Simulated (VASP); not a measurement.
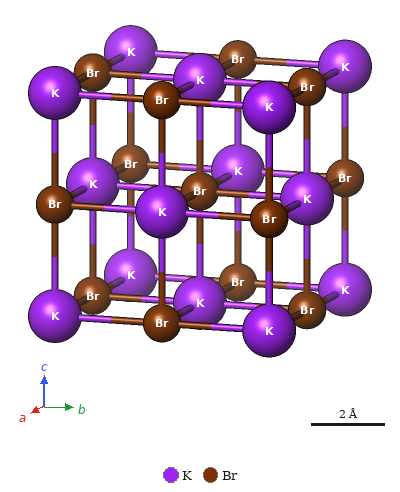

*The structure (ball-and-stick view of the cell 4 times as large as that of the calculation, set on its symmetry axes, seen slightly off an axis). An atom can appear more than once, as a periodic image.*

Near neighbours in the periodic cell (some may lie outside the picture): K has 6 Br at 3.15 Å; Br has 6 K at 3.15 Å.

## KBr: band-structure calculation

- system: KBr (Fm-3m, 2 atoms in the cell)
- method: DFT, PBE, plane waves, PAW (VASP 6.6.1)

The structure derives from an entry of the Crystallography Open Database. The geometry comes from this level: r2SCAN (a point of a series of strains). It belongs to a series of runs on one base structure; here: hydrostatic strain -4.6%.

**OSZICAR**
```
N       E                     dE             d eps       ncg     rms          rms(c)
DAV:   1     0.100246013005E+03    0.10025E+03   -0.69283E+03   480   0.948E+02
DAV:   2    -0.439431580227E+00   -0.10069E+03   -0.91722E+02   606   0.232E+02
DAV:   3    -0.606485188203E+01   -0.56254E+01   -0.55977E+01   685   0.491E+01
DAV:   4    -0.623762592116E+01   -0.17277E+00   -0.17274E+00   685   0.776E+00
DAV:   5    -0.623884549086E+01   -0.12196E-02   -0.12195E-02   683   0.757E-01    0.409E+00
DAV:   6    -0.608920358086E+01    0.14964E+00   -0.18988E-01   585   0.225E+00    0.299E+00
DAV:   7    -0.608096672797E+01    0.82369E-02   -0.10497E-01   627   0.183E+00    0.118E+00
DAV:   8    -0.608772038698E+01   -0.67537E-02   -0.10758E-02   518   0.794E-01    0.111E-01
DAV:   9    -0.608839323115E+01   -0.67284E-03   -0.57389E-04   641   0.155E-01    0.742E-02
DAV:  10    -0.608863922571E+01   -0.24599E-03   -0.22749E-04   487   0.889E-02    0.109E-02
DAV:  11    -0.608865699952E+01   -0.17774E-04   -0.22669E-05   606   0.313E-02    0.741E-03
DAV:  12    -0.608865760825E+01   -0.60873E-06   -0.18742E-06   529   0.991E-03    0.139E-03
DAV:  13    -0.608865763587E+01   -0.27618E-07   -0.29391E-07   613   0.322E-03
   1 F= -.60886576E+01 E0= -.60886576E+01  d E =-.162759E-12
       N       E                     dE             ncg
DAV:   1    -0.504402369110E+01   -0.28815E+04      180
DAV:   2    -0.585171480376E+03   -0.58013E+03      229
DAV:   3    -0.618350513328E+03   -0.33179E+02      250
DAV:   4    -0.620099133443E+03   -0.17486E+01      279
DAV:   5    -0.620107534196E+03   -0.84008E-02      243
DAV:   6    -0.620107713377E+03   -0.17918E-03      254
DAV:   7    -0.620107715771E+03   -0.23934E-05      259
DAV:   8    -0.620107715802E+03   -0.30898E-07      162
```

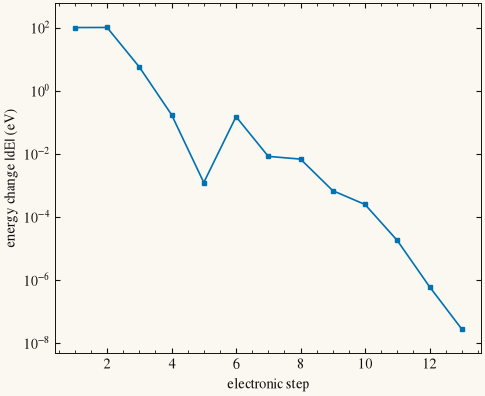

*Convergence of the self-consistent field: energy change |dE| against the electronic step.*

It takes 13 electronic steps. The density is held fixed in the first few steps, and dE rises again when its update begins.

**Parts of OUTCAR**
```
k-points           NKPTS =     16   k-points in BZ     NKDIM =     16   number of bands    NBANDS=     15

   NELECT =      16.0000    total number of electrons

   dimension x,y,z NGX =    36 NGY =   36 NGZ =   36
   dimension x,y,z NGXF=    72 NGYF=   72 NGZF=   72

  energy-cutoff  :      520.00
  volume of cell :       62.62
      direct lattice vectors                 reciprocal lattice vectors
     0.000000000  3.151847496  3.151847496    -0.158637117  0.158637117  0.158637117
     3.151847496  0.000000000  3.151847496     0.158637117 -0.158637117  0.158637117
     3.151847496  3.151847496  0.000000000     0.158637117  0.158637117 -0.158637117

 k-points in reciprocal lattice and weights: KPOINTS created by Atomic Simulation Env
   0.00000000  0.00000000  0.00000000       0.005
   0.16666667  0.00000000  0.00000000       0.037
   0.33333333  0.00000000  0.00000000       0.037
   0.50000000  0.00000000  0.00000000       0.019
   0.16666667  0.16666667  0.00000000       0.028
   0.33333333  0.16666667  0.00000000       0.111
   0.50000000  0.16666667  0.00000000       0.111
  -0.33333333  0.16666667  0.00000000       0.111
  -0.16666667  0.16666667  0.00000000       0.056
   0.33333333  0.33333333  0.00000000       0.028
   0.50000000  0.33333333  0.00000000       0.111
  -0.33333333  0.33333333  0.00000000       0.056
   0.50000000  0.50000000  0.00000000       0.014
   0.50000000  0.33333333  0.16666667       0.111
  -0.33333333  0.33333333  0.16666667       0.111
  -0.33333333  0.50000000  0.16666667       0.056

 E-fermi :  -0.6252

 k-point     1 :       0.0000    0.0000    0.0000
  band No.  band energies     occupation
      1     -28.6483      2.00000
      2     -13.6165      2.00000
      3     -12.1372      2.00000
      4     -12.1372      2.00000
      5     -12.1372      2.00000
      6      -1.1303      2.00000
      7      -1.1303      2.00000
      8      -1.1303      2.00000
      9       3.7068      0.00000
     10       6.4626      0.00000
     11       6.4626      0.00000
     12       6.4626      0.00000
     13       7.3786      0.00000
     14       7.3786      0.00000
     15      10.8030      0.00000

 k-point     2 :       0.1667    0.0000    0.0000
  band No.  band energies     occupation
      1     -28.6453      2.00000
      2     -13.6829      2.00000
      3     -12.1391      2.00000
      4     -12.1391      2.00000
      5     -12.0439      2.00000
      6      -1.5936      2.00000
      7      -1.2563      2.00000
      8      -1.2563      2.00000
      9       4.4484      0.00000
     10       6.3624      0.00000
     11       6.8345      0.00000
     12       6.8345      0.00000
     13       7.8293      0.00000
     14       7.8293      0.00000
     15      11.8360      0.00000

 k-point     3 :       0.3333    0.0000    0.0000
  band No.  band energies     occupation
      1     -28.6394      2.00000
      2     -13.7979      2.00000
      3     -12.1428      2.00000
      4     -12.1428      2.00000
      5     -11.8731      2.00000
      6      -2.3107      2.00000
      7      -1.4884      2.00000
      8      -1.4884      2.00000
      9       5.4567      0.00000
     10       6.9453      0.00000
     11       7.8343      0.00000
     12       7.8343      0.00000
     13       8.9561      0.00000
     14       8.9561      0.00000
     15      11.1548      0.00000

 k-point     4 :       0.5000    0.0000    0.0000
  band No.  band energies     occupation
      1     -28.6364      2.00000
      2     -13.8488      2.00000
      3     -12.1446      2.00000
      4     -12.1446      2.00000
      5     -11.7932      2.00000
      6      -2.6104      2.00000
      7      -1.5960      2.00000
      8      -1.5960      2.00000
      9       5.7465      0.00000
     10       7.5915      0.00000
     11       8.9837      0.00000
     12       8.9837      0.00000
     13       9.3785      0.00000
     14       9.3785      0.00000
     15      10.7392      0.00000

 k-point     5 :       0.1667    0.1667    0.0000
  band No.  band energies     occupation
      1     -28.6444      2.00000
      2     -13.6756      2.00000
      3     -12.1527      2.00000
      4     -12.1527      2.00000
      5     -12.0325      2.00000
      6      -1.7237      2.00000
      7      -1.2374      2.00000
      8      -1.2374      2.00000
      9       4.5891      0.00000
     10       5.7665      0.00000
     11       7.2649      0.00000
     12       7.2649      0.00000
     13       7.6025      0.00000
     14       8.2947      0.00000
     15      12.1354      0.00000

 k-point     6 :       0.3333    0.1667    0.0000
  band No.  band energies     occupation
      1     -28.6395      2.00000
      2     -13.7228      2.00000
      3     -12.1624      2.00000
      4     -12.1593      2.00000
      5     -11.9631      2.00000
      6      -2.1365      2.00000
      7      -1.4663      2.00000
      8      -1.3968      2.00000
      9       5.4294      0.00000
     10       5.8669      0.00000
     11       8.0841      0.00000
     12       8.1056      0.00000
     13       8.4015      0.00000
     14       9.0623      0.00000
     15      11.1114      0.00000

 k-point     7 :       0.5000    0.1667    0.0000
  band No.  band energies     occupation
      1     -28.6356      2.00000
      2     -13.7715      2.00000
      3     -12.1755      2.00000
      4     -12.1585      2.00000
      5     -11.8873      2.00000
      6      -2.4081      2.00000
      7      -1.6759      2.00000
      8      -1.5633      2.00000
      9       5.8550      0.00000
     10       7.0632      0.00000
     11       8.7302      0.00000
     12       8.9010      0.00000
     13       9.1076      0.00000
     14       9.3158      0.00000
     15      10.4702      0.00000

 k-point     8 :      -0.3333    0.1667    0.0000
  band No.  band energies     occupation
      1     -28.6365      2.00000
      2     -13.7770      2.00000
      3     -12.1877      2.00000
      4     -12.1450      2.00000
      5     -11.8737      2.00000
      6      -2.3745      2.00000
      7      -1.6117      2.00000
      8      -1.5813      2.00000
      9       5.9741      0.00000
     10       6.9286      0.00000
     11       8.1096      0.00000
     12       8.2626      0.00000
     13       8.9476      0.00000
     14      10.1489      0.00000
     15      10.6709      0.00000

 k-point     9 :      -0.1667    0.1667    0.0000
  band No.  band energies     occupation
      1     -28.6414      2.00000
      2     -13.7354      2.00000
      3     -12.1703      2.00000
      4     -12.1352      2.00000
      5     -11.9488      2.00000
      6      -2.0187      2.00000
      7      -1.4337      2.00000
      8      -1.3741      2.00000
      9       5.2978      0.00000
     10       6.1684      0.00000
     11       7.1510      0.00000
     12       7.7942      0.00000
     13       8.2506      0.00000
     14       8.8160      0.00000
     15      11.4250      0.00000

 k-point    10 :       0.3333    0.3333    0.0000
  band No.  band energies     occupation
      1     -28.6367      2.00000
      2     -13.6172      2.00000
      3     -12.1840      2.00000
      4     -12.1840      2.00000
      5     -12.1000      2.00000
      6      -2.1454      2.00000
      7      -1.4016      2.00000
      8      -1.4016      2.00000
      9       4.8710      0.00000
     10       5.9530      0.00000
     11       8.1251      0.00000
     12       9.1352      0.00000
     13       9.1915      0.00000
     14       9.1915      0.00000
     15      10.4272      0.00000

 k-point    11 :       0.5000    0.3333    0.0000
  band No.  band energies     occupation
      1     -28.6339      2.00000
      2     -13.5894      2.00000
      3     -12.2423      2.00000
      4     -12.1862      2.00000
      5     -12.0957      2.00000
      6      -2.1029      2.00000
      7      -1.6576      2.00000
      8      -1.4973      2.00000
      9       5.0466      0.00000
     10       6.9088      0.00000
     11       8.3157      0.00000
     12       8.6865      0.00000
     13       9.1996      0.00000
     14       9.7408      0.00000
     15      10.4200      0.00000

 k-point    12 :      -0.3333    0.3333    0.0000
  band No.  band energies     occupation
      1     -28.6338      2.00000
      2     -13.6750      2.00000
      3     -12.2503      2.00000
      4     -12.1667      2.00000
      5     -11.9707      2.00000
      6      -2.1301      2.00000
      7      -1.8632      2.00000
      8      -1.5854      2.00000
      9       5.9596      0.00000
     10       7.2345      0.00000
     11       7.9635      0.00000
     12       8.6151      0.00000
     13       8.9341      0.00000
     14       9.7540      0.00000
     15      11.0759      0.00000

 k-point    13 :       0.5000    0.5000    0.0000
  band No.  band energies     occupation
      1     -28.6330      2.00000
      2     -13.4758      2.00000
      3     -12.2971      2.00000
      4     -12.1999      2.00000
      5     -12.1999      2.00000
      6      -2.0880      2.00000
      7      -1.4639      2.00000
      8      -1.4639      2.00000
      9       4.5339      0.00000
     10       6.5947      0.00000
     11       8.4406      0.00000
     12       9.0506      0.00000
     13       9.1745      0.00000
     14      10.0841      0.00000
     15      10.0841      0.00000

 k-point    14 :       0.5000    0.3333    0.1667
  band No.  band energies     occupation
      1     -28.6357      2.00000
      2     -13.6927      2.00000
      3     -12.2060      2.00000
      4     -12.1735      2.00000
      5     -11.9718      2.00000
      6      -2.2093      2.00000
      7      -1.5863      2.00000
      8      -1.5853      2.00000
      9       5.6937      0.00000
     10       6.4809      0.00000
     11       8.0837      0.00000
     12       8.9063      0.00000
     13       9.0945      0.00000
     14       9.3474      0.00000
     15      10.5231      0.00000

 k-point    15 :      -0.3333    0.3333    0.1667
  band No.  band energies     occupation
      1     -28.6338      2.00000
      2     -13.6752      2.00000
      3     -12.2228      2.00000
      4     -12.2001      2.00000
      5     -11.9647      2.00000
      6      -2.1568      2.00000
      7      -1.7784      2.00000
      8      -1.6448      2.00000
      9       6.2705      0.00000
     10       6.6266      0.00000
     11       8.0034      0.00000
     12       8.5359      0.00000
     13       9.6142      0.00000
     14      10.0718      0.00000
     15      10.6340      0.00000

 k-point    16 :      -0.3333    0.5000    0.1667
  band No.  band energies     occupation
      1     -28.6329      2.00000
      2     -13.5758      2.00000
      3     -12.2727      2.00000
      4     -12.2240      2.00000
      5     -12.0504      2.00000
      6      -1.9710      2.00000
      7      -1.7418      2.00000
      8      -1.6674      2.00000
      9       5.4189      0.00000
     10       7.3565      0.00000
     11       7.4997      0.00000
     12       8.6428      0.00000
     13       9.2679      0.00000
     14      10.1073      0.00000
     15      10.8952      0.00000

  Total        1.5552565      1.5552565      1.5552565      0.0000000      0.0000000      0.0000000
  in kB       39.7911978     39.7911978     39.7911978      0.0000000      0.0000000      0.0000000
  external PRESSURE =      39.7911978 kB  Pullay stress =       0.0000000 kB

 POSITION                                       TOTAL-FORCE (eV/Angst)
 -----------------------------------------------------------------------------------
      0.00000      0.00000      0.00000         0.000000     -0.000000      0.000000
      3.15185      3.15185      3.15185        -0.000000      0.000000     -0.000000
 -----------------------------------------------------------------------------------
    total drift:                                0.000000      0.000000      0.000000

  FREE ENERGIE OF THE ION-ELECTRON SYSTEM (eV)
  ---------------------------------------------------
  free  energy   TOTEN  =        -6.0886576359 eV

  energy  without entropy=       -6.0886576359  energy(sigma->0) =       -6.08865764
```

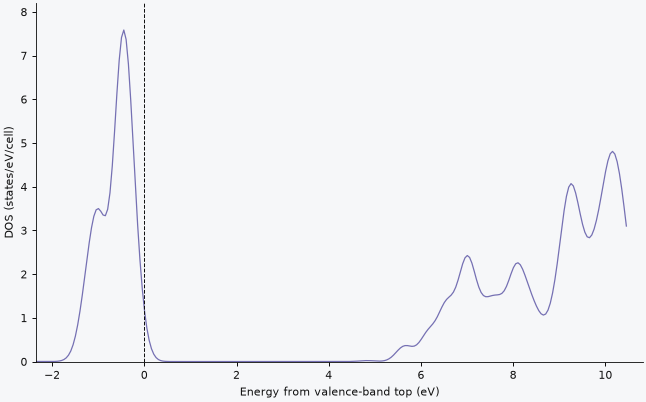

*Density of states (the curve is built from the levels of the k mesh with Gaussians 0.4 eV wide, which also blur the band edges), with energies from the valence-band top.*

There is a gap of 4.84 eV on the k-point mesh. Small ripples come from the finite k-point mesh.

The run was set up as follows.

**INCAR**
```
ENCUT = 520.000000
SIGMA = 0.020000
EDIFF = 1.00e-07
GGA = PE
PREC = Accurate
IBRION = -1
ISIF = 2
ISMEAR = -1
NBANDS = 15
NELM = 120
NSW = 0
LASPH = .TRUE.
LCHARG = .TRUE.
LELF = .TRUE.
LWAVE = .FALSE.
LREAL = .FALSE.
```

**KPOINTS**
```
KPOINTS created by Atomic Simulation Environment
0
Gamma
6 6 6
0 0 0
```

**KPOINTS_OPT**
```
special points
6
Reciprocal
0.0000000000 0.0000000000 0.0000000000 1
0.5000000000 0.0000000000 0.5000000000 1
0.6250000000 0.2500000000 0.6250000000 1
0.3750000000 0.3750000000 0.7500000000 1
0.5000000000 0.5000000000 0.5000000000 1
0.5000000000 0.2500000000 0.7500000000 1
```

**POSCAR**
```
K  Br
 1.0000000000000000
     0.0000000000000000    3.1518474961999998    3.1518474961999998
     3.1518474961999998    0.0000000000000000    3.1518474961999998
     3.1518474961999998    3.1518474961999998    0.0000000000000000
 K   Br
   1   1
Cartesian
  0.0000000000000000  0.0000000000000000  0.0000000000000000
  3.1518474961999998  3.1518474961999998  3.1518474961999998
```

Launched with:
```bash
mpirun -np 1 vasp_std
```

**Results in brief**

- outcome: converged
- space group (tolerance 0.01 Å): Fm-3m (225)
- electrons treated: 16
- free energy: −6.0887 eV
- Fermi energy: −0.625 eV
- band gap: 4.84 eV
- pressure: 3.98 GPa
- largest force (length of the vector): under 0.001 eV/Å
- hardware: 1 CPU thread, shared host
- wall time: 18 s
- peak memory: 0.22 GiB

Hardware used: one MPI rank of Intel Xeon Platinum 8488C. The machine was shared with other jobs.
